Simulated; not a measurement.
# HfO2: band-structure calculation (part 2 of 2)

The same run, continued: HfO2 (P2₁2₁2, 12 atoms in the cell); DFT, HSE06, plane waves, PAW, no spin polarisation; cutoff 420 eV, 4×4×4 k-mesh, fixed occupations. The structure derives from a Materials Project entry. The geometry comes from this level: r2SCAN.

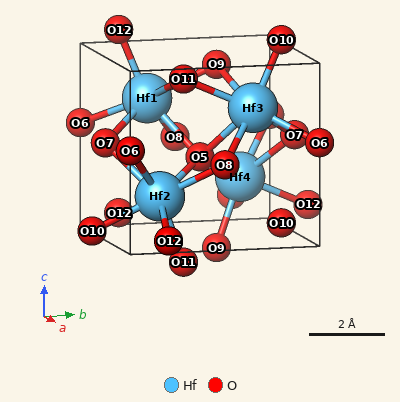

*The structure (ball-and-stick view of the cell of the calculation, seen slightly off an axis; bonded neighbours outside the cell are drawn too; atoms are numbered from 1 in the order of the input). An atom can appear more than once, as a periodic image.*

## Output, continued
```
Fermi energy:    14.354429 eV
--- Per-component energies (eV) ---
  E_band       = -200.557743
  E_kinetic    = 3082.979269
  E_local      = -23041.675367  (includes V_loc(G=0)·N_el)
  E_nonlocal   = -4657.165051
  E_hartree    = 10565.675934
  E_xc         = -1419.197064
  E_vxc        = -1438.036623  (∫ρ·V_xc dr)
  E_exx        = -618.336187  (= α·E_x^exact, valence–valence)
  E_paw        = -28672.506083  (= ΣΔE_a)
  E_vpaw       = 5958.641478  (= ΣTr[D̂ρ^β])
  E_aug_tail   = 0.019713  (compensation charges beyond the density's cutoff)
  E_ewald      = -22690.536865
  E_core_change = 4.394808  (= ΣΔE_core)
  E_smearing   = -0.000000  (= −TS)
  E_closure    = 0.000003  (closes the sum)
  Σ components = -67446.346889   (vs F -67446.346889, Δ=0.00e0)
--- Forces (eV/Å), atoms counted from 1 ---
  atom   1  Hf     0.04240477     0.03593469     0.00788952
  atom   2  Hf     0.04240477    -0.03593469    -0.00788952
  atom   3  Hf    -0.04240477    -0.03593469     0.00788952
  atom   4  Hf    -0.04240477     0.03593469    -0.00788952
  atom   5  O      0.00000000     0.00000000     0.07520649
  atom   6  O      0.00000000    -0.00000000    -0.07520649
  atom   7  O      0.00000000     0.00000000    -0.03437747
  atom   8  O      0.00000000     0.00000000     0.03437747
  atom   9  O      0.02027003    -0.03034100    -0.01511507
  atom  10  O      0.02027003     0.03034100     0.01511507
  atom  11  O     -0.02027003     0.03034100    -0.01511507
  atom  12  O     -0.02027003    -0.03034100     0.01511507
  max |Σ_I F_I| component: 6.94e-18 eV/Å
--- Stress (GPa, compression-positive) ---
       -0.049771       0.000000       0.000000
        0.000000      -0.282345       0.000000
        0.000000       0.000000       0.001641
  P = ⅓ Tr σ = -0.1102 GPa (-1.102 kbar)
--- Band table (eV; the first three rows and the last of 27) ---
  k-point 0: bands = ["-48.7425", "-48.7165", "-48.7153", "-48.7137", "-16.5293", "-16.5244", "-16.4831", "-16.1740", "-16.1650", "-16.1157", "-16.1034", "-16.0746", "-16.0460", "-15.9487", "-15.9093", "-15.8908", "-5.6464", "-4.3007", "-3.9559", "-3.7906", "-3.2406", "-3.1816", "-2.9238", "-2.8430", "1.3649", "1.3672", "1.3837", "1.3858", "1.3871", "1.3902", "1.3940", "1.3965", "1.3996", "1.4009", "1.4034", "1.4102", "1.4121", "1.4148", "1.4168", "1.4216", "1.4304", "1.4325", "1.4330", "1.4342", "1.4428", "1.4445", "1.4456", "1.4820", "1.4841", "1.4929", "1.4936", "1.5340", "8.5642", "8.6342", "9.1247", "9.5629", "9.6716", "10.1660", "10.4282", "10.7763", "11.1074", "11.1145", "11.4544", "11.6343", "11.9955", "12.2000", "12.3955", "12.5702", "12.6841", "12.9709", "13.3738", "13.4051", "13.5575", "13.9751", "14.1878", "14.2542", "20.1209", "21.3504", "21.3541", "21.6550", "21.9044", "22.3406", "22.5748"]
  k-point 1: bands = ["-48.7397", "-48.7181", "-48.7165", "-48.7137", "-16.4823", "-16.4553", "-16.4512", "-16.1889", "-16.1528", "-16.1112", "-16.1071", "-16.1029", "-16.0760", "-16.0394", "-15.9281", "-15.9121", "-5.3745", "-4.2150", "-3.9479", "-3.7510", "-3.2322", "-3.1826", "-3.1399", "-2.9554", "1.3686", "1.3711", "1.3823", "1.3854", "1.3876", "1.3897", "1.3933", "1.3968", "1.3971", "1.4021", "1.4036", "1.4093", "1.4114", "1.4116", "1.4172", "1.4179", "1.4242", "1.4309", "1.4346", "1.4363", "1.4366", "1.4438", "1.4554", "1.4735", "1.4891", "1.4979", "1.5093", "1.5291", "8.6004", "8.6730", "8.9462", "9.4256", "9.5998", "10.0721", "10.1149", "10.7661", "10.8979", "11.3080", "11.6063", "11.7440", "12.0517", "12.3160", "12.4187", "12.6129", "12.9443", "13.1645", "13.2388", "13.4711", "13.5260", "13.7714", "14.1702", "14.3208", "20.3227", "20.9181", "21.5214", "21.5436", "21.8169", "21.8982", "22.2544"]
  k-point 2: bands = ["-48.7360", "-48.7218", "-48.7165", "-48.7137", "-16.4335", "-16.3839", "-16.3295", "-16.2030", "-16.1945", "-16.1915", "-16.1415", "-16.1372", "-16.0958", "-16.0456", "-15.9611", "-15.9330", "-4.9995", "-4.1309", "-3.9028", "-3.7292", "-3.6212", "-3.1123", "-3.1093", "-3.1074", "1.3725", "1.3810", "1.3831", "1.3832", "1.3838", "1.3845", "1.3959", "1.3971", "1.3986", "1.4013", "1.4024", "1.4049", "1.4104", "1.4114", "1.4159", "1.4173", "1.4197", "1.4301", "1.4354", "1.4354", "1.4368", "1.4450", "1.4491", "1.4804", "1.4983", "1.5001", "1.5136", "1.5275", "8.2414", "8.6452", "9.3094", "9.3887", "9.5691", "9.9481", "9.9942", "10.5368", "11.0193", "11.3443", "11.5906", "11.6102", "12.0804", "12.3877", "12.5036", "12.7150", "12.9268", "13.1148", "13.1627", "13.4482", "13.5805", "13.9737", "14.3291", "14.3544", "20.1963", "21.0885", "21.3503", "21.6326", "21.6762", "21.8629", "21.9058"]
  k-point 26: bands = ["-48.7241", "-48.7241", "-48.7198", "-48.7198", "-16.5278", "-16.5278", "-16.5142", "-16.5142", "-16.0403", "-16.0403", "-16.0026", "-16.0026", "-15.9892", "-15.9892", "-15.9383", "-15.9383", "-4.4877", "-4.4877", "-4.2388", "-4.2388", "-3.0620", "-3.0620", "-3.0394", "-3.0394", "1.3741", "1.3741", "1.3775", "1.3775", "1.3865", "1.3865", "1.3908", "1.3908", "1.4092", "1.4092", "1.4150", "1.4150", "1.4153", "1.4153", "1.4238", "1.4238", "1.4272", "1.4272", "1.4322", "1.4322", "1.4500", "1.4500", "1.4508", "1.4508", "1.4857", "1.4857", "1.4883", "1.4883", "9.4795", "9.4795", "9.4897", "9.4897", "10.0899", "10.0899", "10.2742", "10.2742", "10.7373", "10.7373", "11.2697", "11.2697", "12.2722", "12.2722", "12.3327", "12.3327", "12.7881", "12.7881", "12.7898", "12.7898", "13.1974", "13.1974", "13.8910", "13.8910", "21.4070", "21.4070", "21.4929", "21.4929", "21.8928", "21.8928", "22.0363"]
```

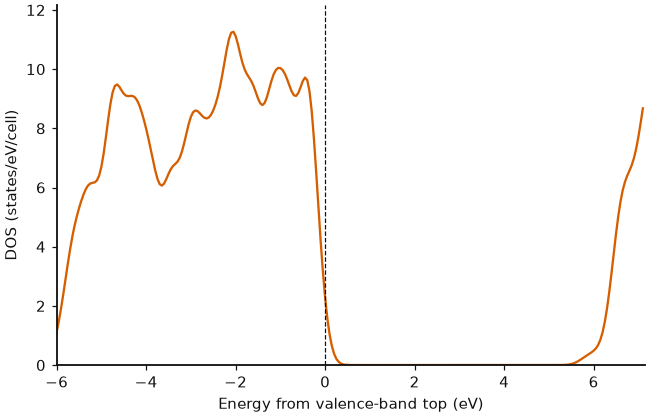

*Density of states (the curve is built from the levels of the k mesh with Gaussians 0.4 eV wide, which also blur the band edges), with energies from the valence-band top.*

There is a gap of 5.77 eV on the k-point mesh. Small ripples come from the finite k-point mesh.

This output came from the following input.

## The input
```yaml
crystal:
  lattice:
    - [5.0074302567, 0.0, 0.0]
    - [0.0, 5.2506123598, 0.0]
    - [0.0, 0.0, 4.9587360814]
  atoms:
    - { symbol: Hf, position: [0.2656801745, 0.2818579085, 0.7281510648] }
    - { symbol: Hf, position: [0.7656801745, 0.2181420915, 0.2718489352] }
    - { symbol: Hf, position: [0.7343198255, 0.7181420915, 0.7281510648] }
    - { symbol: Hf, position: [0.2343198255, 0.7818579085, 0.2718489352] }
    - { symbol: O, position: [0.5, 0.5, 0.434032345] }
    - { symbol: O, position: [0.0, 0.0, 0.565967655] }
    - { symbol: O, position: [0.5, 0.0, 0.5325450257] }
    - { symbol: O, position: [0.0, 0.5, 0.4674549743] }
    - { symbol: O, position: [0.2825575826, 0.6446936402, 0.8986877557] }
    - { symbol: O, position: [0.7825575826, 0.8553063598, 0.1013122443] }
    - { symbol: O, position: [0.7174424174, 0.3553063598, 0.8986877557] }
    - { symbol: O, position: [0.2174424174, 0.1446936402, 0.1013122443] }
kpoints:
  mp_grid: { grid: [4, 4, 4] }
  band_path:
    path:
      - [0.0, 0.0, 0.0]
      - [0.5, 0.0, 0.0]
      - [0.5, 0.5, 0.0]
      - [0.0, 0.5, 0.0]
      - [0.0, 0.0, 0.5]
      - [0.5, 0.0, 0.5]
      - [0.5, 0.5, 0.5]
      - [0.0, 0.5, 0.5]
    npoints: 1
hamiltonian:
  xc: hse06
scf:
  occupations: { method: fixed }
  n_extra_bands: 7
output:
  forces: true
  stress: true
  eigenvalues: true
```

## Summary

| quantity | value |
| --- | --- |
| outcome | converged |
| space group (tolerance 0.01 Å) | P2₁2₁2 (18) |
| electrons treated | 152 |
| free energy | −67446.3469 eV |
| Fermi energy | 14.354 eV |
| gap on the k-point mesh | 5.77 eV |
| pressure | −0.11 GPa |
| largest force (length of the vector) | 0.075 eV/Å |
| hardware | 1 × NVIDIA H100 80GB HBM3, 2 threads of AMD EPYC (Zen 3), 144 GiB of memory available, shared host |
| wall time | 1.9 min (CPU time 2.9 min) |
| peak memory | 3.7 GiB |

## Remarks

Warnings of the run: the exchange loop's threshold is looser than advised for the stress; the SCF threshold is looser than advised for the printed stress. Spin–orbit coupling is left out, which matters for Hf.
